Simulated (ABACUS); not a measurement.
## Energy of Ru along an even scaling of the cell

System: Ru (P6₃/mmc, 2 atoms in the cell).
Method: Kohn-Sham DFT of a periodic cell, PBEsol, PseudoDojo NC SR 0.4.1 PBEsol standard, no spin polarisation (ABACUS 3.10.1).

The 7 runs differ only in the geometry, by an even scaling of the cell at fixed fractional positions. The structure derives from an entry of the Crystallography Open Database.

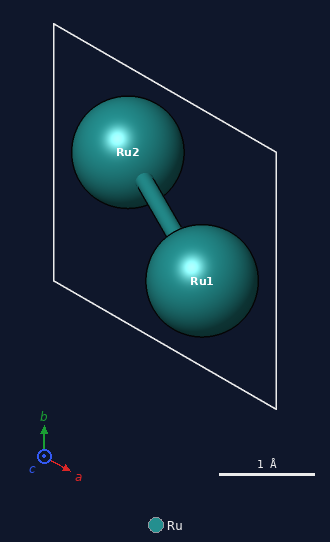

Figure 1. The structure of run 4 (ball-and-stick view of the cell of the calculation, along the c axis; atoms are numbered from 1 in the order of the input). An atom can appear more than once, as a periodic image.

### Input of run 4
```
INPUT_PARAMETERS
suffix              Ru
calculation         scf
basis_type          pw
pseudo_dir          ./
symmetry            1
dft_functional      pbesol
ecutwfc             84
pseudo_rcut         7
nspin               1
nbands              20
ks_solver           dav
smearing_method     fd
smearing_sigma      0.00367493
scf_thr             1e-08
scf_nmax            100
mixing_type         broyden
mixing_beta         0.7
cal_force           1
cal_stress          1
kpar                4
```

### File STRU of run 4
```
ATOMIC_SPECIES
Ru 101.0700 Ru.upf

LATTICE_CONSTANT
1.8897261246

LATTICE_VECTORS
2.7058000000 0.0000000000 0.0000000000
-1.3529000000 2.3432915376 0.0000000000
0.0000000000 0.0000000000 4.2819000000

ATOMIC_POSITIONS
Direct

Ru
0.0
2
0.6666666667 0.3333333333 0.7500000000 1 1 1
0.3333333333 0.6666666667 0.2500000000 1 1 1
```

### File KPT of run 4
```
K_POINTS
0
Gamma
11 11 6 0 0 0
```

Command:
```bash
OMP_NUM_THREADS=1 mpirun -np 4 abacus > log
```

Lattice vectors (Å) and fractional positions of run 4:
```
   2.705800    0.000000    0.000000
  -1.352900    2.343292    0.000000
   0.000000    0.000000    4.281900
Ru  0.666667  0.333333  0.750000
Ru  0.333333  0.666667  0.250000
```

Run 2 differs from it as follows:
```diff
-2.7058000000 0.0000000000 0.0000000000
--1.3529000000 2.3432915376 0.0000000000
-0.0000000000 0.0000000000 4.2819000000
+2.6692306523 0.0000000000 0.0000000000
+-1.3346153261 2.3116215535 0.0000000000
+0.0000000000 0.0000000000 4.2240293924
```

### Results, with one run withheld

| run | volume per atom (Å³) | free energy per atom, from the lowest run given (meV) | pressure (GPa) |
| --- | --- | --- | --- |
| 1 | 12.760 | 30.27 | 17.28 |
| 2 | 13.032 | ? | ? |
| 3 | 13.303 | 0.00 | 1.07 |
| 4 | 13.575 | 3.93 | −5.71 |
| 5 | 13.846 | 18.70 | −11.73 |
| 6 | 14.118 | 43.09 | −17.08 |
| 7 | 14.389 | 76.02 | −21.81 |

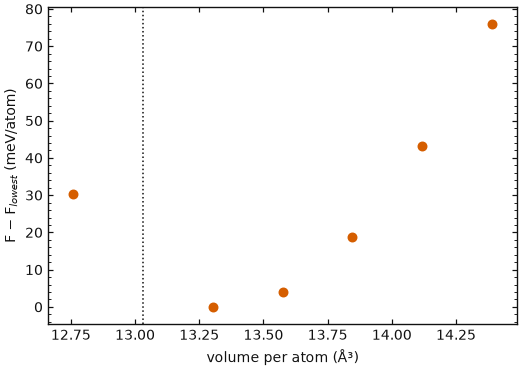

Figure 2. Free energy per atom of the runs given; the dotted line marks run 2.

Fit the runs given and predict run 2.

A cubic polynomial in V^(−2/3) (the Birch–Murnaghan form), fitted to the 6 runs given, misses them by at most 0.03 meV per atom. With x = V^(−2/3) − 0.17511 Å⁻², it reads F = 6.846 − 5334.4 x + 1.0105e+06 x² + 2.285e+06 x³ (meV per atom). At run 2 it gives 8.25 meV per atom, and the run itself gives 8.28. The slope of the fit gives a pressure −dF/dV of 8.76 GPa there, and the run prints 8.70 GPa. The two needn't agree exactly: the fit is approximate, and the printed stress is taken on a finite basis. The fit has its minimum at 13.347 Å³ per atom, where V d²F/dV² gives 347 GPa. Cell shape and fractional positions are held, so this is the stiffness under even scaling; the relaxed bulk modulus wasn't computed.

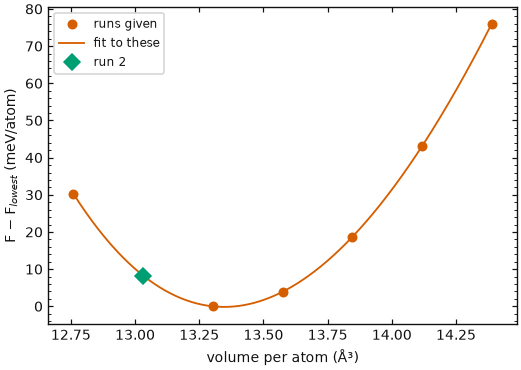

Figure 3. The fit and the withheld run.

### Some lines of the output (run 2)
```
[...]
                          Volume (Bohr^3) = 175.884
                             Volume (A^3) = 26.0633
 E_Fermi        1.9056180768         25.9272640557
 E_Fermi        1.7828857618         24.2574052441
 E_Fermi        1.8184253300         24.7409458762
 E_Fermi        1.8148968409         24.6929383189
 E_Fermi        1.8151688573         24.6966392908
 E_Fermi        1.8152241618         24.6973917473
 E_KS(sigma->0) -404.0947264841      -5497.9908119352
 E_Fermi        1.8152028985         24.6971024461
 final etot is -5497.9987684 eV
 EFERMI = 24.697102446 eV
 TOTAL-PRESSURE: 87.002314 KBAR
 !FINAL_ETOT_IS -5497.9987683563667815 eV
```

Timing: 7 timed runs behind this (PBEsol equation of state; inputs of 2 atoms) took 3.9 to 7.3 s of wall time each (median 7.2 s), on 4 MPI ranks of Intel Xeon 6975P-C (Granite Rapids). The hosts were shared with other jobs, which can slow a run.
